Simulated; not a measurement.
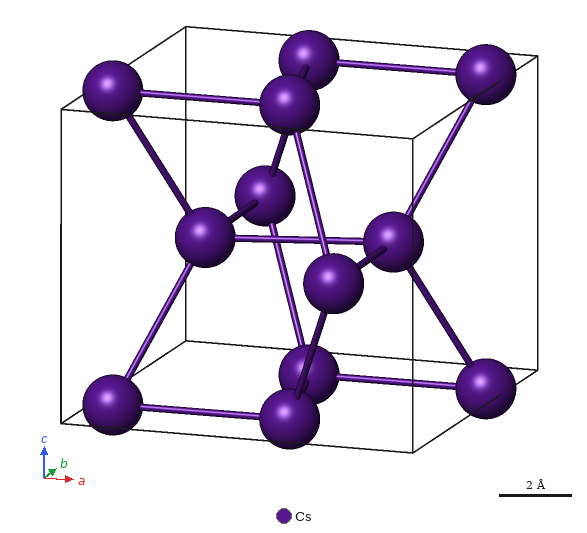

Shown here is a ball-and-stick view of the crystal, taken slightly off an axis. The conventional unit cell is drawn as a box.

Bonding distances used: Cs–Cs up to 5.86 Å (cut-off distances).

**What is the number of atoms per cell?**

8 (caesium), counting shared atoms by their share.

**What are the crystal system and the lattice centring?**

Primitive tetragonal.

**What is the Hermann-Mauguin symbol of the space group?**

P4_2/mbc (No. 135), with Cs on 8h.

Its origin is a structure listed in the Materials Project. Earlier steps of the study may have refined or changed the cell and positions. The program was used for an electronic-structure calculation on it.

A run of the calculation behind this (8 atoms in its input) took 32 s on one thread of Arm Neoverse V1. The host was shared, and the program was a development build.
